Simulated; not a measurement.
System: TaN, space group P6/mmm (No. 191).

Structure:
```
CELL_PARAMETERS angstrom
5.23928 0.00000 0.00000
-2.61964 4.53735 0.00000
0.00000 0.00000 2.90478
ATOMIC_POSITIONS crystal
Ta 0.00000 0.00000 0.00000
Ta 0.33333 0.66667 0.50000
Ta 0.66667 0.33333 0.50000
N 0.50000 0.00000 0.00000
N 0.50000 0.50000 0.00000
N 0.00000 0.50000 0.00000
```

Computed with an electronic-structure code: one atom of a crystal moved along a line, all else fixed, by plane-wave density functional theory with PAW datasets, free energies less that of the undisturbed cell; scalar-relativistic. Level: r2SCAN, no spin polarisation.

wave cutoff 500 eV; k mesh 12×12×16; occupations Gaussian; smearing width 0.15 eV; k shift (0, 0, 0) (mesh steps); start relaxed; moved atom 2; direction (0, 0, −1) (Cartesian unit vector).

Describe the result: the energy change and force along the direction (sum over moved atoms) against displacement. The displacement takes the values −0.4500, −0.2250, 0.0000, 0.3375 Å.

The energy rises on both sides of the starting structure, which is therefore the lowest of these points. The energy change is 2.17 eV/cell at displacement −0.4500 Å and 1.18 eV/cell at 0.3375 Å; the lowest computed point is at displacement 0.0000 Å (0.00 eV/cell), and no other minimum shows among the points. The force along the direction (sum over moved atoms) falls from 10.4 eV/Å at displacement −0.4500 Å to −7.3 eV/Å at 0.3375 Å, and changes sign near 0.00 Å.

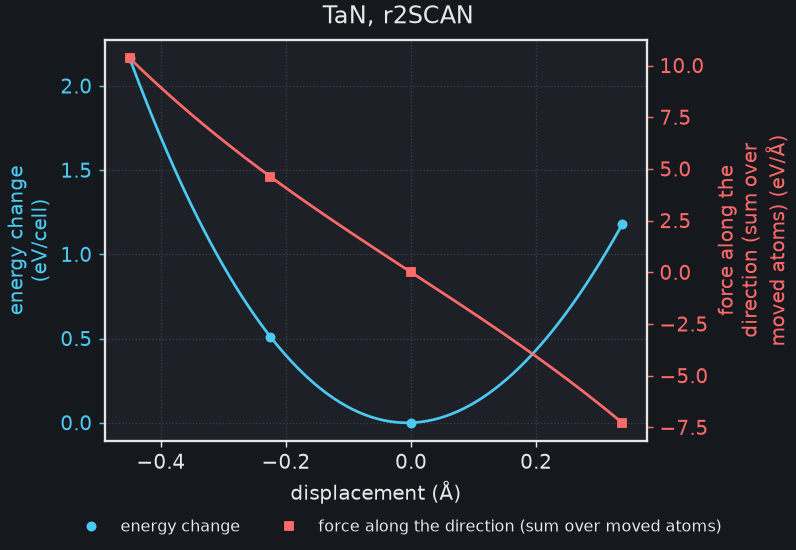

Time and hardware: 4 of the runs behind this (r2SCAN single point; inputs of 6 atoms) took 46 s to 1.9 min of wall time each, on one thread of Arm Neoverse V2. Launch command: `dft run input.yaml --threads 1 --pin off --max-ram 2560MiB --backend cpu --events-out ev --progress --plain --runs-dir out`. The hosts were shared with other jobs. The program was a development build.
